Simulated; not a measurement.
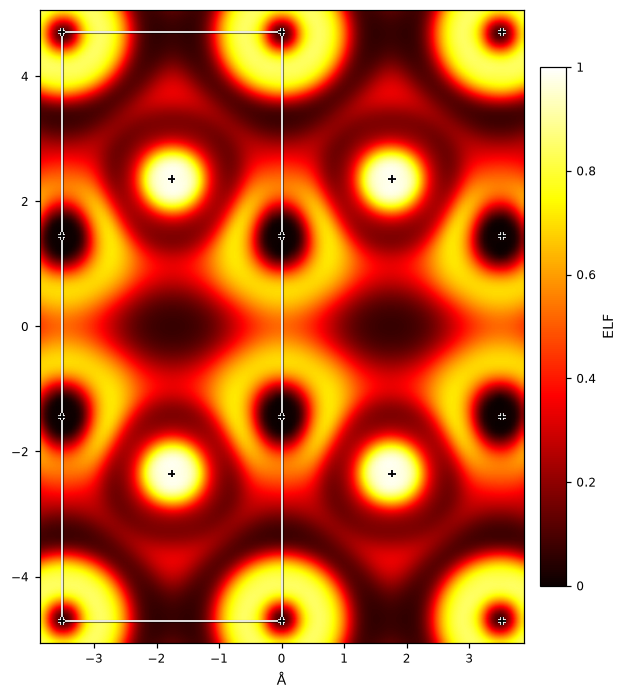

The electron localisation function on a plane through atoms (crosses mark nuclei in the plane).

All numbers below come from DFT PBEsol, scalar-relativistic, plane waves, PAW.

Candidates:
A. LaAlH6, a = 6.44 Å, b = 6.44 Å, c = 6.25 Å, α = 90.00°, β = 90.00°, γ = 120.00°. Space group R-3m; a structure from a database of computed crystals, not necessarily the ambient phase.
B. GdCo2B2, a = 3.52 Å, b = 3.52 Å, c = 9.41 Å, α = 90.00°, β = 90.00°, γ = 90.00°. Space group I4/mmm; a generated structure, not necessarily the stable one; spin-polarised.
C. Eu2TiO4 (amorphous cell), a = 6.17 Å, b = 6.17 Å, c = 6.17 Å, α = 90.00°, β = 90.00°, γ = 90.00°. Not relaxed (largest force component 0.6 eV/Å); no Hubbard U on the f states and no spin–orbit coupling; spin-polarised.

Q: Which system is this?

A: Candidate B: GdCo2B2 on the (100) plane of the conventional cell, which holds Gd, Co and B. Co–B (1.98 Å): the ELF peaks at about 0.65 in the valence shell of B, 0.7 Å from its nucleus, and is about 0.35 at the midpoint. Gd–Co (2.94 Å): the ELF is about 0.15 at the midpoint; no localised pair shows between them.

Wall times: PBEsol single point (2 runs, 14 to 24 atoms), 0.89 to 34 s each; PBEsol cell relaxation (5 atoms), 39 s. They ran on 8 threads of Arm Neoverse V1. The times give a sense of scale, and aren't a controlled comparison. The hosts were shared with other jobs. The program was a development build.
